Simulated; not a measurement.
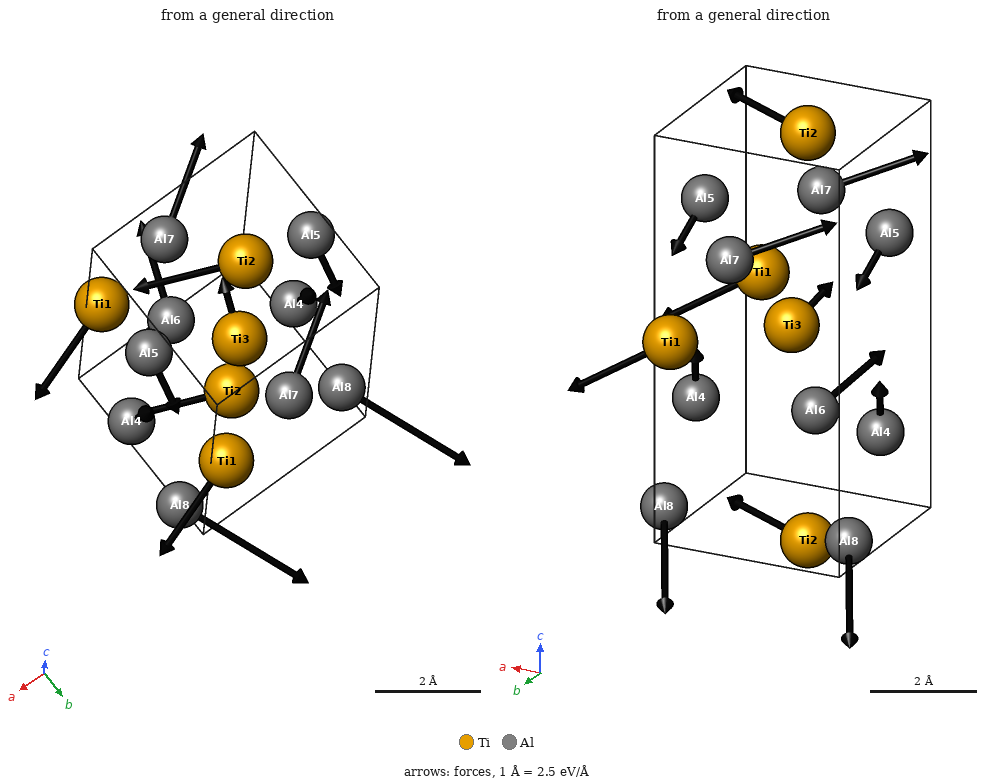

A spheres-only rendering, viewed from two general directions. The edges of the simulation cell are marked. The arrows are the computed forces on the atoms.

System: Ti3Al5. Method: DFT r2SCAN, scalar-relativistic, plane waves, PAW; a kinetic-energy cutoff of 500 eV, a 10×10×6 k-point mesh, Gaussian smearing of 0.15 eV, no spin polarisation.

### Judging by the arrows, is the geometry relaxed?

No. The atoms still feel forces of up to about 6.4 eV/Å, far above a usual threshold of 0.01 to 0.03 eV/Å.

### Which atom has the biggest force on it?

Al8, about 6.4 eV/Å.

### Give the mean magnitude of the force by element.

Mean magnitudes: about Ti 3.6 eV/Å, Al 3.8 eV/Å.

Provenance: a structure listed in the Materials Project. The cell was then strained or its atoms displaced on purpose. It went into a calculation with the program.

Timing: the r2SCAN single point behind this (8 atoms in its input) took 59 s of wall time on 2 threads of Intel Xeon 6975P-C (Granite Rapids), with a peak memory of 1.5 GiB. The host was shared, so the time is rough. The program was a development build.
